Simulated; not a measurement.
# EuZn2As2: what the fields show

Input

```
crystal:
  lattice:
    - [4.2515870782, 0.0, 0.0]
    - [-2.1257935391, 3.6819824161, 0.0]
    - [0.0, 0.0, 7.0433707698]
  atoms:
    - { symbol: As, position: [0.6666666667, 0.3333333333, 0.7362892943] }
    - { symbol: As, position: [0.3333333333, 0.6666666667, 0.2637107057] }
    - { symbol: Eu, position: [0.0, 0.0, 0.0], spin: 7.0 }
    - { symbol: Zn, position: [0.6666666667, 0.3333333333, 0.3652250349] }
    - { symbol: Zn, position: [0.3333333333, 0.6666666667, 0.6347749651] }
basis:
  ecutwfc: 500
  ecutrho_ratio: 4
kpoints:
  mp_grid: { grid: [8, 8, 4] }
hamiltonian:
  xc: r2scan
scf:
  occupations: { method: gaussian, width: 0.05 }
output:
  forces: true
  stress: true
  eigenvalues: true
  populations: true
  hubbard: { sites: [{ species: Eu, l: f }] }
  write_density: true
  write_potential: true
  elf: true
  volumetric_format: npy
magnetization:
  spin_polarized: true
```

Launched as:

```sh
dft run input.yaml --threads 4 --pin off --max-ram 7168MiB --backend cpu --events-out ev --progress --plain --runs-dir out
```

Below, planes, directions and counts refer to the conventional cell (a = 4.25 Å, b = 4.25 Å, c = 7.04 Å, α = 90.00°, β = 90.00°, γ = 120.00°).

Space group P-3m1; a cell that goes back to a database of computed crystals (as listed there, or changed since), not necessarily the ambient phase; started from the EuZn2As2 prototype, which need not be the ambient phase; no Hubbard U on the f states and no spin–orbit coupling; spin-polarised.

Method: DFT r2SCAN, scalar-relativistic, plane waves, PAW.

In a PAW calculation such maps are meaningful between the atoms, not at the nuclei.

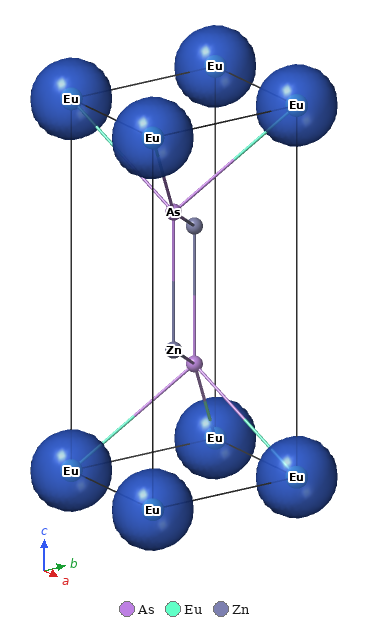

Figure 1. Isosurface of the spin density (up minus down) at +0.6 e/Å³ (blue), seen slightly off an axis. Sticks mark near contacts.

> Which atoms carry the moments, and with what signs?

The largest spin moments sit on Eu: +6.8 μB in one cell of 5 atoms: parallel main moments, as the calculation's own cell holds one site of this kind. The cell of the calculation (5 atoms) carries 7.0 μB of net spin moment.

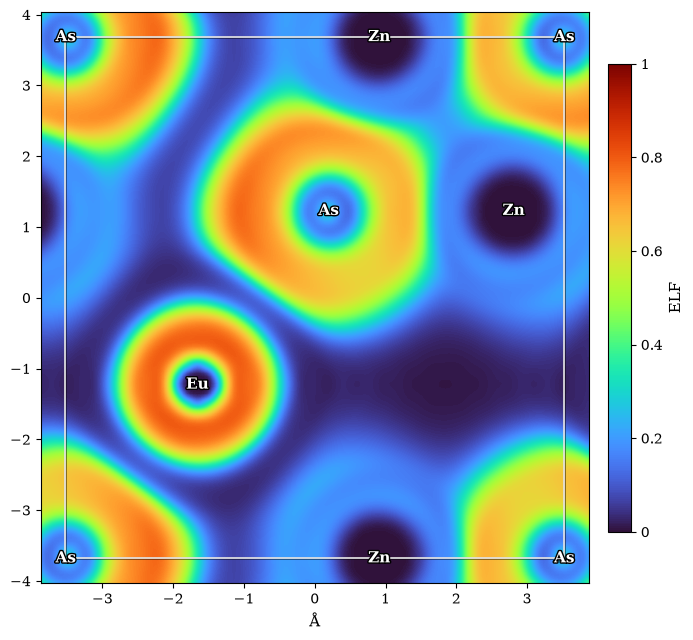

Figure 2. ELF on the (110) plane of the conventional cell.

> Read the bonding off the picture.

- The plane passes through As, Eu and Zn nuclei.
- Zn–As (2.56 Å): the ELF is about 0.60 at the midpoint.
- Eu–As (3.08 Å): the ELF is about 0.20 at the midpoint.
- Zn–As (2.61 Å): the ELF is about 0.55 at the midpoint.
- The features right at Eu lie inside the PAW spheres, where the map follows smoothed inner orbitals and isn't to be read closely.

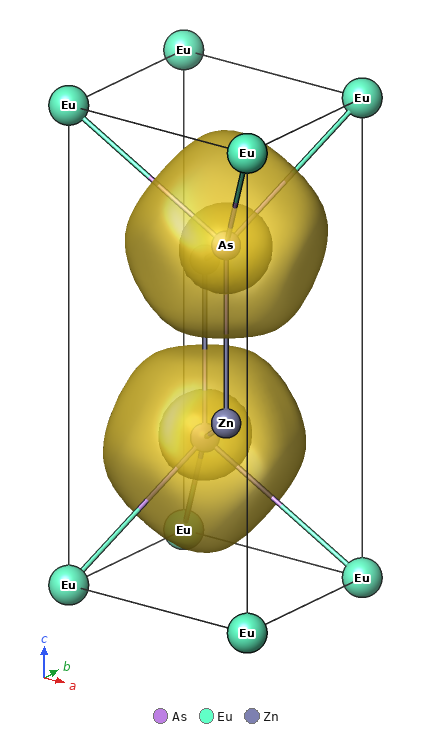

Figure 3. Isosurface of the electron localisation function at 0.55 (yellow), seen slightly off an axis. Only the valence region is drawn (cores and ρ < 0.01 e/Å³ removed). Sticks mark near contacts.

> Where are the electrons localised?

The surface consists of two regions wrapped around As (the valence shell of each), counted in one cell of 5 atoms. Any copies at cell faces, edges or corners count once.

> Metal or insulator at this level of theory?

It is metallic or semimetallic at this level of theory: no gap opens.

Cost: the r2SCAN single point behind this (5 atoms in its input) took 30 s on 4 threads of Arm Neoverse V2, with a peak memory of 0.94 GiB. The host was shared, and the program was a development build.
